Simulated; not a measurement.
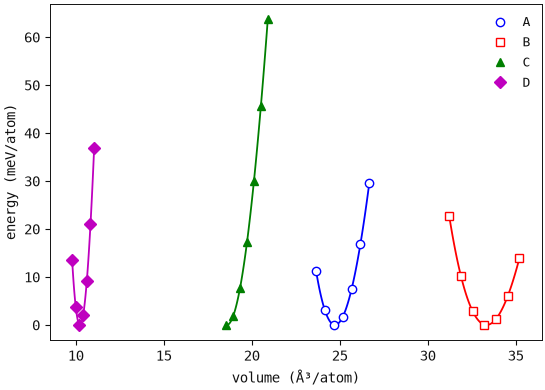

Plotted: energy against volume, with one curve for each compound, for AlN, HgTe, InP and ZnS (all in space group F-43m (No. 216)). The labels are replaced by letters.

How it was computed, with an electronic-structure code: all-electron LAPW DFT, no spin polarisation; energies at scaled volumes of the given cell, shape and fractions fixed, counted from the fit's minimum, third-order Birch-Murnaghan fit. Level: LDA.

- occupations: Fermi–Dirac
- smearing width: 0.05 eV
- potentials: all electron LAPW, scalar relativistic

Which letter stands for which compound?

Answer. A: InP; B: HgTe; C: ZnS; D: AlN.

Note: the fit and the printed pressures may not fully agree, or the minimum may lie near the end of the range (ZnS); spin-orbit coupling left out, heavy elements (HgTe).

Cost: 4 timed runs behind this (LDA equation of state; inputs of 2 atoms) took 62 s to 2.9 min of wall time each, on one thread of various Arm Neoverse and Intel Xeon processors. The hosts were shared, and the program was a development build.
